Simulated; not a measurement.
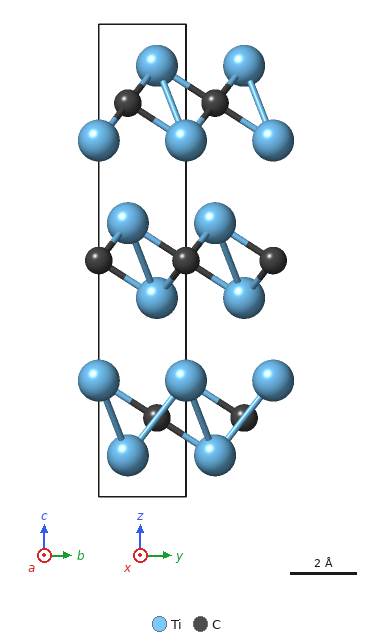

Energy scan for crystalline Ti2C (R-3m), in which the cell is strained along y alone, with the atoms kept at their fractional coordinates. x, y and z are the Cartesian axes of the input. The picture shows the reference cell. The picture is a ball-and-stick view of the conventional cell (3 times the calculation's cell), repeated 2 × 2 × 1 with one cell outlined, seen along the a axis. Lengths and directions refer to the drawn axes.

Method: DFT PBEsol, scalar-relativistic, plane waves, PAW. (plane-wave cutoff 420 eV; k-point mesh 18 × 18 × 18; occupations gaussian; smearing width 0.15 eV; no spin polarisation). Energies (free energies at the smearing named) are counted from the relaxed crystal.

The input:
```yaml
crystal:
  lattice:
    - [1.5264035951, 0.8812695265, 4.7727429405]
    - [-1.5264035951, 0.8812695265, 4.7727429405]
    - [0.0, -1.7625390531, 4.7727429405]
  atoms:
    - { symbol: Ti, position: [0.2458180107, 0.2458180107, 0.2458180107] }
    - { symbol: Ti, position: [0.7541819893, 0.7541819893, 0.7541819893] }
    - { symbol: C, position: [0.5, 0.5, 0.5] }
basis:
  ecutwfc: 420
kpoints:
  mp_grid: { grid: [18, 18, 18] }
hamiltonian:
  xc: pbesol
scf:
  occupations: { method: gaussian, width: 0.15 }
output:
  forces: true
  stress: true
  eigenvalues: true
  write_density: true
  write_potential: true
  elf: true
  volumetric_format: npy
```

Run as
```bash
dft run input.yaml --threads 1 --pin off --max-ram 2560MiB --backend cpu --events-out ev --progress --plain --runs-dir out
```

Q: Give the energy at each point (the strain: −0.040, −0.030, −0.020, 0.000, 0.010, 0.030, 0.040).

A:
```tsv
strain	energy change (meV/atom)
−0.040	25.9
−0.030	14.3
−0.020	6.2
0.000	0.0
0.010	1.4
0.030	12.5
0.040	21.9
```

The lowest computed point lies at the strain 0.00 (0.0 meV/atom). The end points stand at 25.9 meV/atom (−0.04) and 21.9 meV/atom (0.04). The curvature at zero strain, (1/V) d²E/dε², is about 370 GPa; it is C₂₂ with clamped ions. The distortion takes the space group from R-3m to C2/m. At the strain −0.04 the cell of the drawing goes b 3.053 → 2.962 Å, γ 120.0° → 121.0°.

As a plot:

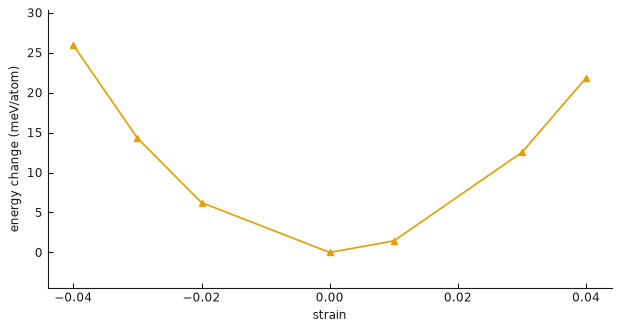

Timing: 6 of the runs behind this (PBEsol single point; inputs of 3 atoms) needed 90 s to 1.8 min of wall time each (median 1.7 min), on one thread of Intel Xeon at 2.5 GHz (Skylake/Cascade Lake). The hosts were shared, so the times are rough. The program was a development build.
